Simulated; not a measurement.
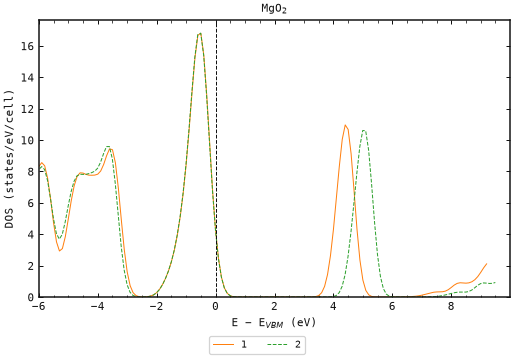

Total densities of states of MgO$_{2}$, space group Pa-3, 12 atoms in the cell (cubic a = 4.829 Å), by two methods on the same cell. The DOS curves are built from the levels of the k mesh with Gaussians 0.55 eV wide, which also blur the band edges; ripples of that width can come from the mesh. Each is counted from its own valence-band top.

**Which curve is which? The methods: revPBE, r2SCAN.**

1 is revPBE; 2 is r2SCAN. revPBE gives a gap of 4.04 eV and r2SCAN gives a gap of 4.63 eV.

Settings. revPBE: built-in PAW, no spin polarisation, no spin-orbit coupling, 6×6×6 k mesh, 420 eV cutoff, Fermi-Dirac smearing of 0.05 eV. r2SCAN: built-in PAW, no spin polarisation, no spin-orbit coupling, 6×6×6 k mesh, 500 eV cutoff, Fermi-Dirac smearing of 0.05 eV.

Gaps are the smallest over all k points computed. The cell is at 9 GPa in revPBE and 0 GPa in r2SCAN. The PAW data sets were made with another functional. LDA, GGA and most meta-GGA functionals understate gaps. The cell is a database's computed one.

Wall times with 12 atoms in the input: revPBE band structure, 7.3 s on 4 threads of AMD EPYC 7R43 (Zen 3); r2SCAN band structure, 20 s on 4 threads of Arm Neoverse V1. This isn't a like-for-like benchmark. The hosts were shared with other jobs. The program was a development build.
